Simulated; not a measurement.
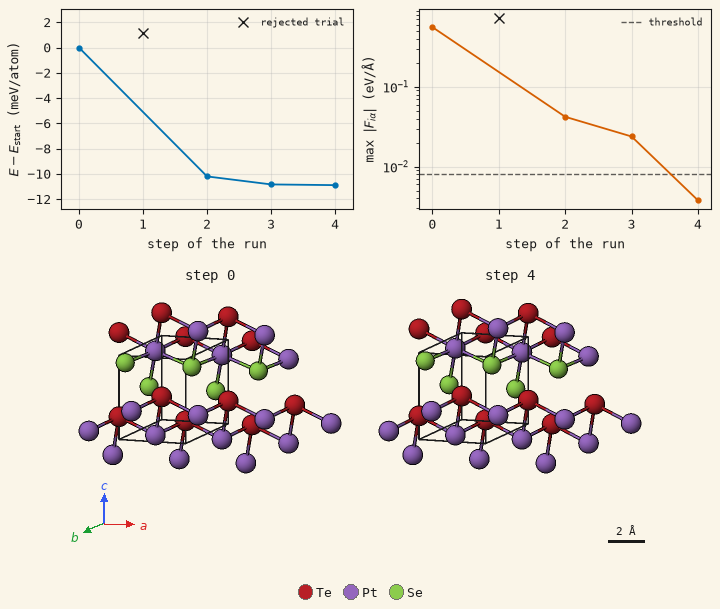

First and last geometry of a relaxation of a crystal of TePtSe (set up in P3m1), with the history of the run. A ball-and-stick model of the cell of the calculation, repeated 2 × 1 × 1 with one cell outlined, seen from a free direction.

Case: biaxial strain in the a-b plane of -4.0 %; c and atoms relaxed.

Computed with DFT PBEsol, scalar-relativistic, plane waves, PAW.

Input
```yaml
crystal:
  lattice:
    - [3.7559309224, 0.0, 0.0]
    - [-1.8779654612, 3.2527315936, 0.0]
    - [0.0, 0.0, 5.065961765]
  atoms:
    - { symbol: Te, position: [0.0, 0.0, 0.2708313468] }
    - { symbol: Pt, position: [0.3333333333, 0.6666666667, 0.9902002899] }
    - { symbol: Se, position: [0.6666666667, 0.3333333333, 0.7389673633] }
basis:
  ecutwfc: 420
kpoints:
  mp_grid: { grid: [12, 12, 8] }
hamiltonian:
  xc: pbesol
scf:
  occupations: { method: gaussian, width: 0.1 }
output:
  forces: true
  stress: true
  eigenvalues: true
relax:
  adjacent_minimum: "off"
  f_tol: 0.008
  max_steps: 40
  cell: { stress_tol: 0.015, fix: [a, b, gamma] }
```

Did the run converge, and what did it change?

Answer. The run was cut off at its time limit before the relaxation converged, so the last structure is only a point on the way. After 3 accepted moves (4 points after the start) the energy has fallen by 10.9 meV per atom. Largest force component: 0.56 eV/Å at the start, 0.0038 eV/Å at the end. The pressure goes from 9.39 to 4.90 GPa. The line search rejected the trial step at point 1 of the run, counted from 0. The atom that moves furthest relative to the cell is Te1 (0.007 Å along +c). Largest moves by element: Te 0.007 Å, Se 0.006 Å, Pt 0.001 Å. Cell: a = b unchanged at 3.756 Å, c 5.066 → 5.231 Å (+3.2 %). Volume +3.2 %. Near-neighbour distances that change, for instance: Te1–Pt2 2.593 → 2.623 Å, Pt2–Se3 2.514 → 2.538 Å. The space group stays P3m1 (No. 156).

The PBEsol cell relaxation behind this (3 atoms in its input) was stopped at its time limit after 4 min of wall time on one thread (processor not recorded). The program was a development build.
